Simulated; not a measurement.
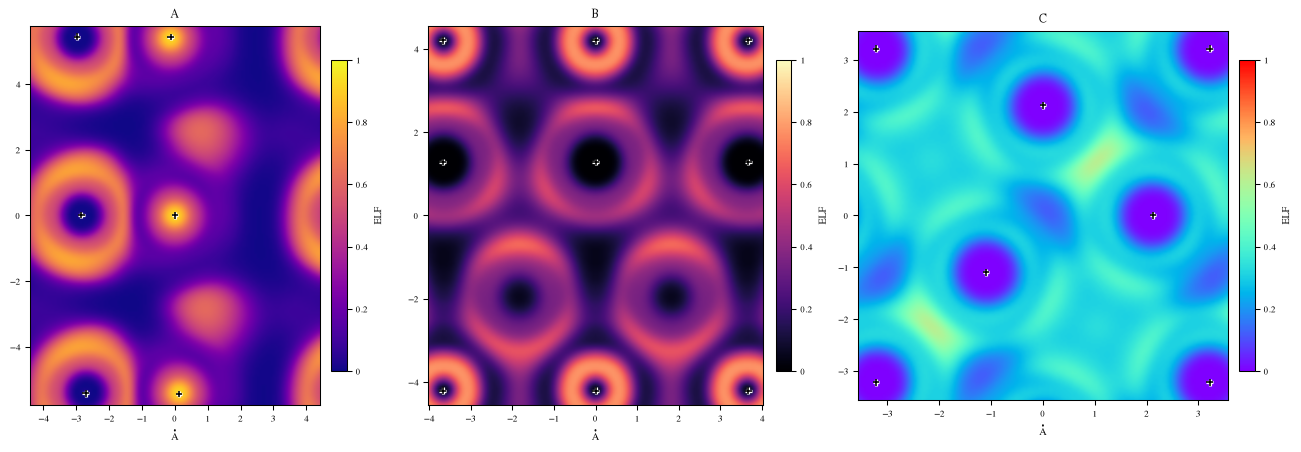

The electron localisation function of 3 systems, each on a plane through atoms (crosses mark nuclei in the plane).

These are results of an electronic-structure code, DFT PBE, scalar-relativistic, plane waves, PAW, not measurements.

System 1: CoSn2, the (001) plane of the conventional cell. Space group I4/mcm; changed on purpose from its base cell (uniaxial strain along c, a, b and atoms relaxed: -4.0 %); computed pressure about 3 GPa in this cell; computed without spin polarisation.

```xyz
12
Lattice="6.4390 0.0000 0.0000 0.0000 6.4390 0.0000 0.0000 0.0000 5.2629" Properties=species:S:1:pos:R:3 pbc="T T T"
Co    0.0000    0.0000    1.3157
Co    0.0000    0.0000    3.9472
Co    3.2195    3.2195    3.9472
Co    3.2195    3.2195    1.3157
Sn    1.0617    4.2811    0.0000
Sn    2.1578    1.0617    0.0000
Sn    2.1578    5.3773    2.6314
Sn    1.0617    2.1578    2.6314
Sn    4.2811    1.0617    2.6314
Sn    5.3773    4.2811    2.6314
Sn    5.3773    2.1578    0.0000
Sn    4.2811    5.3773    0.0000
```

System 2: CdTe, the (110) plane of the conventional cell. Space group P1; a structure from a database of computed crystals, not necessarily the ambient phase; changed on purpose from its base cell (all atoms moved at random (sigma 0.22 A a component), cell strained at random (sigma 0.05)); not relaxed (largest force 0.6 eV/Å); computed pressure about −3 GPa in this cell.

```
CELL_PARAMETERS angstrom
-2.69411 4.48737 -0.12710
2.73838 4.51295 -0.18970
0.10264 0.30010 -8.12881
ATOMIC_POSITIONS crystal
Cd 0.13335 0.14382 0.99633
Cd 0.87899 0.81607 0.48790
Te 0.88633 0.81798 0.13739
Te 0.10133 0.22213 0.62838
```

System 3: NbSb2, the (100) plane of the conventional cell. Space group C2/m.

> Match each panel to its system.

Panel A is system 2, CdTe: the plane holds Cd and Te. Cd–Te (2.85 Å): the ELF peaks at about 0.65 in the valence shell of Te, 1.2 Å from its nucleus, and drops to about 0.20 between the two atoms. Panel B is system 3, NbSb2: the plane holds Nb and Sb. Nb–Sb (2.92 Å): the ELF peaks at about 0.65 between the atoms. Panel C is system 1, CoSn2: the plane holds Sn. Sn–Sn (3.00 Å): the ELF peaks at about 0.60 between the atoms.

Wall times: PBE single point (4 atoms), 53 s on 2 threads; PBE cell relaxation (2 runs, 6 to 12 atoms), 5.1 to 7.9 min each on one thread. They ran on Intel Xeon at 2.7 GHz. Launch command of the longest: `dft run input.yaml --threads 1 --pin off --max-ram 2560MiB --backend cpu --events-out ev --progress --plain --runs-dir out`. The times give a sense of scale, and aren't a controlled comparison. The hosts were shared, so the times are rough. The program was a development build.
